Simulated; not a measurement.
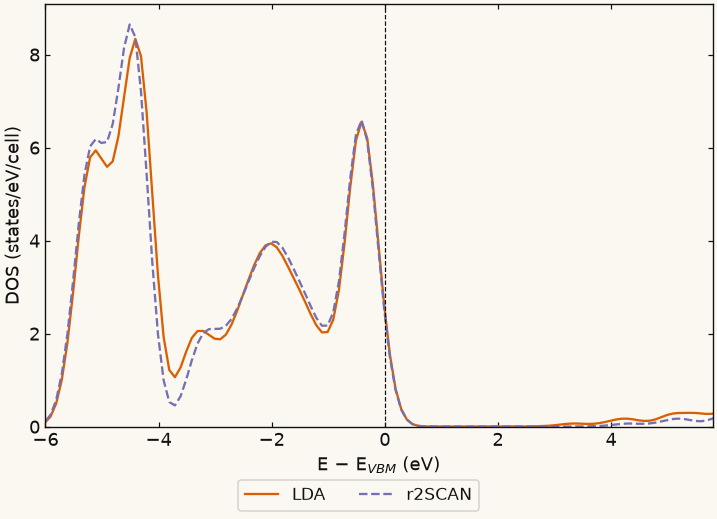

Total densities of states of fluorite-type CdF$_{2}$, space group Fm-3m (No. 225), 3 atoms in the primitive cell (cubic a = 5.388 Å), by two methods on the same cell. The DOS curves are built from the levels of the k mesh with Gaussians 0.55 eV wide, which also blur the band edges; ripples of that width can come from the mesh. Each is counted from its own valence-band top.

### What changes from one method to the other?

LDA gives a gap of 2.80 eV and r2SCAN gives a gap of 3.80 eV.

Settings. LDA: all-electron LAPW, no spin polarisation, no spin-orbit coupling, 9×9×9 k mesh, Fermi-Dirac smearing of 0.05 eV. r2SCAN: all-electron LAPW, no spin polarisation, no spin-orbit coupling, 9×9×9 k mesh, Fermi-Dirac smearing of 0.05 eV.

Gaps are the smallest over all k points computed. The cell is at −0 GPa in r2SCAN and −6 GPa in LDA. LDA, GGA and most meta-GGA functionals understate gaps.

Wall times with 3 atoms in the input: LDA band structure, 8.1 s; r2SCAN band structure, 9.6 s. They ran on 2 threads of Arm Neoverse V2. This isn't a like-for-like benchmark. The hosts were shared, so the times are rough. The program was a development build.
